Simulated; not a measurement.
## Electronic structure of CoSi in real space

```
Co Si
1.0
     2.73418    0.00000    0.00000
     0.00000    2.73418    0.00000
     0.00000    0.00000    2.73418
Co Si
1 1
Cartesian
  0.0000 0.0000 0.0000
  1.3671 1.3671 1.3671
```

Space group Pm-3m; a cell that goes back to a database of computed crystals (as listed there, or changed since), not necessarily the ambient phase; computed pressure about 11 GPa in this cell; computed without spin polarisation.

These are results of an electronic-structure code, DFT, PBE, PAW with the program's default frozen-core files, scalar-relativistic, not measurements.

In a PAW calculation such maps are meaningful between the atoms, not at the nuclei.

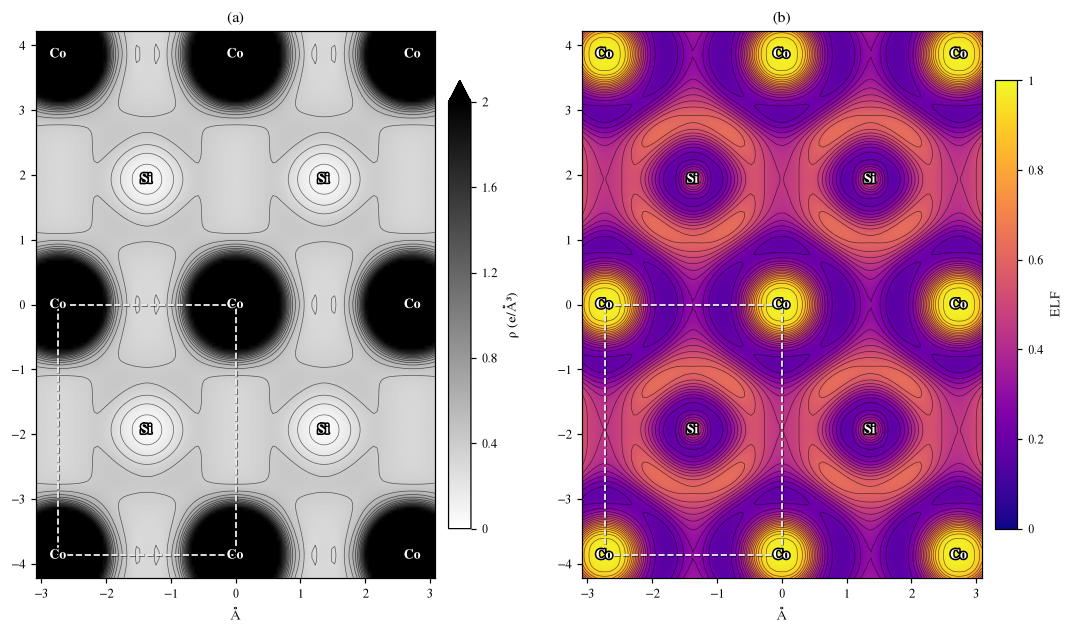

Figure 1. (a) valence electron density; (b) ELF on the (110) plane of the conventional cell.

Interpret the plot.

Answer.
- Atoms in the plane: Co and Si.
- Co–Si (2.37 Å): ρ at the midpoint is about 0.43 e/Å³; the ELF peaks at about 0.65 in the valence shell of Si, 0.9 Å from its nucleus, and is about 0.45 at the midpoint.
- Between the atoms the lowest density in this plane is 0.29 e/Å³.
- The features right at Co lie inside the PAW spheres, where the map follows smoothed inner orbitals and isn't to be read closely.

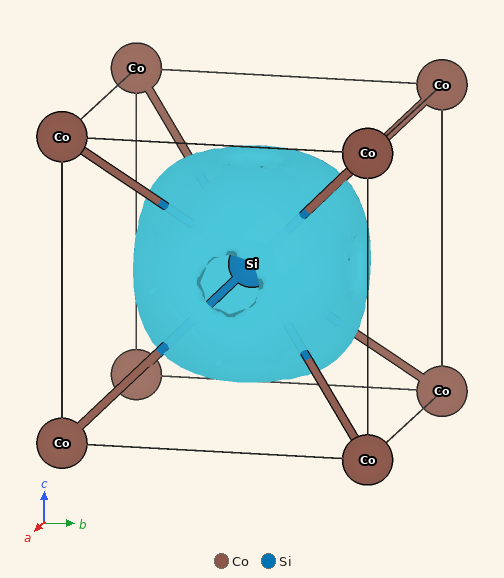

Figure 2. Isosurface of the ELF at 0.55 (cyan), seen slightly off an axis. Only the valence region is drawn (cores and ρ < 0.01 e/Å³ removed). Sticks mark near contacts.

Where are the electrons localised?

Answer. The ELF exceeds this value in one region wrapped around Si (its valence shell), counted in one cell of 2 atoms. Any copies at cell faces, edges or corners count once.

Metal or insulator at this level of theory?

Answer. It is metallic or semimetallic at this level of theory: no gap opens.

The run behind this (2 atoms in its input) took 2.3 s of wall time on one thread of Arm Neoverse V2, with a peak memory of 0.31 GiB. Launch command: `dft run input.yaml --threads 1 --pin off --max-ram 3072MiB --backend cpu --events-out ev --progress --plain --runs-dir out`. The host was shared with other jobs. The program was a development build.
